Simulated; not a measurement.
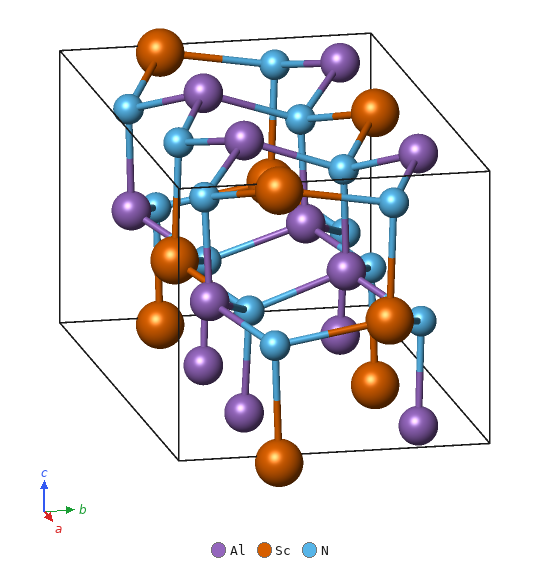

Crystal structure, ball-and-stick style, seen slightly off an axis. The conventional unit cell is outlined; an atom on or near a face, edge or corner is repeated at each equivalent position.

What structure is drawn here?

- Its composition is ScAl2N3.
- The symmetry is that of Cmc2_1 (No. 36), on a base-centred orthorhombic lattice.
- Cell content: 4 Sc, 8 Al, 12 N, that is 4 formula units.
- The numbers of neighbours within bonding distance are Sc 4, Al 4 and N 4.

Provenance: a structure listed in the Materials Project, with elements exchanged, so it need not be a known form of the compound. Earlier steps of the study may have refined or changed the cell and positions. The program was used for an electronic-structure calculation on it.

Run time: a run of the calculation behind this (12 atoms in its input) took 51 s (wall time) on 2 threads of Arm Neoverse V2, with a peak memory of 0.53 GiB. The host was shared, so the time is rough. The program was a development build.
